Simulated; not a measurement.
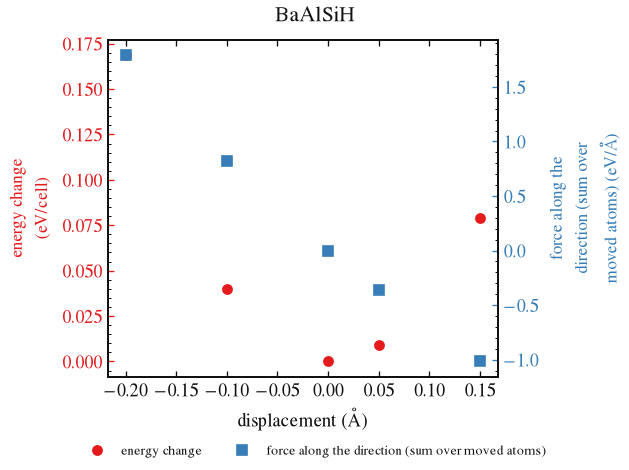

Figure. Energy change and force along the direction (sum over moved atoms) against displacement for BaAlSiH, space group P3m1 (No. 156).

The energy rises on both sides of the starting structure, which is therefore the lowest of these points. The energy change is 0.1685 eV/cell at displacement −0.20 Å and 0.0790 eV/cell at 0.15 Å; the lowest computed point is at displacement 0.00 Å (0.0000 eV/cell), and no other minimum shows. The force along the direction (sum over moved atoms) falls from 1.79 eV/Å at displacement −0.20 Å to −1.02 eV/Å at 0.15 Å, and changes sign near 0.00 Å.

Computed with an electronic-structure code: all atoms of one element of a crystal moved along a line, all else fixed, by plane-wave density functional theory with PAW datasets, free energies less that of the undisturbed cell; scalar-relativistic. Level: LDA, no spin polarisation.

wave cutoff 420 eV; k mesh 9×9×6; occupations Gaussian; smearing width 0.05 eV; k shift (0, 0, 0) (mesh steps); start as given; moved element Al; direction (0, 1, 0) (Cartesian unit vector).

Structure:
```yaml
crystal:
  lattice:
    - [4.33423, 0.00000, 0.00000]
    - [-2.16711, 3.75355, 0.00000]
    - [0.00000, 0.00000, 5.26255]
  atoms:
    - { symbol: Ba, position: [0.00000, 0.00000, 0.00044] }
    - { symbol: Al, position: [0.66667, 0.33333, 0.46525] }
    - { symbol: Si, position: [0.33333, 0.66667, 0.54231] }
    - { symbol: H, position: [0.66667, 0.33333, 0.13491] }
```

Note: odd k mesh can miss points on the zone edge; reference crystal is not relaxed.

Timing: 5 of the runs behind this (LDA single point; inputs of 4 atoms) took 11 to 17 s of wall time each (median 16 s), on 1 to 2 threads of Arm Neoverse N1 (where recorded). Some hosts were shared, and the program was a development build.
